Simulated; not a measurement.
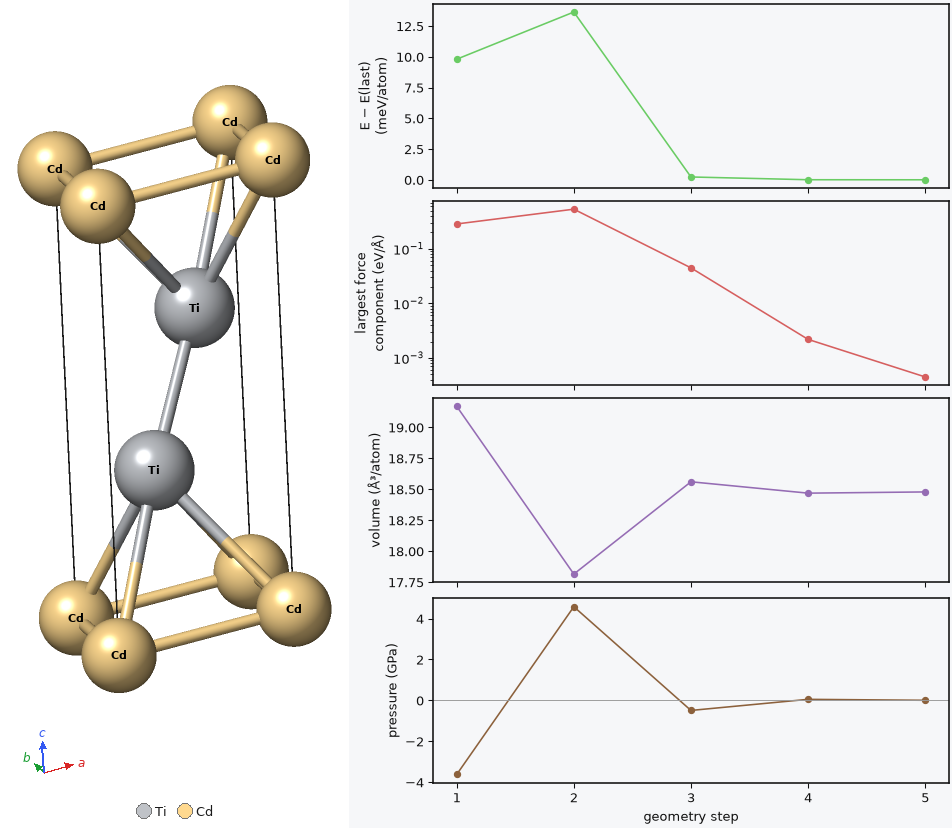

Beside the plot: the structure at the start.

History of a geometry optimisation. The run: Ti₂Cd (I4/mmm, 3 atoms in the cell), by DFT, PAW plane waves, PBE; cutoff 420 eV, 9×9×9 k-mesh, Fermi–Dirac smearing of 0.1 eV. Atoms and cell relax. A closing SCF on a freshly chosen basis isn't drawn.

The optimisation met its thresholds at geometry 5, counting the start as the first. The energy fell by about 9.8 meV/atom from the first step to the last. Step 2 went uphill and was rejected by the line search. The largest force component goes from about 0.29 eV/Å at the start to 4 × 10⁻⁴ eV/Å at the end, with a peak of 0.53 eV/Å at step 2. The volume shrinks from 19.2 to 18.5 Å³ per atom (−4 %), overshooting to 17.8 at step 2, as the pressure goes from −3.6 GPa to about 0 GPa.

Run time: the run behind this (3 atoms in its input) took 25 s on 2 threads of Arm Neoverse V2. The host was shared, so the time is rough. The program was a development build.
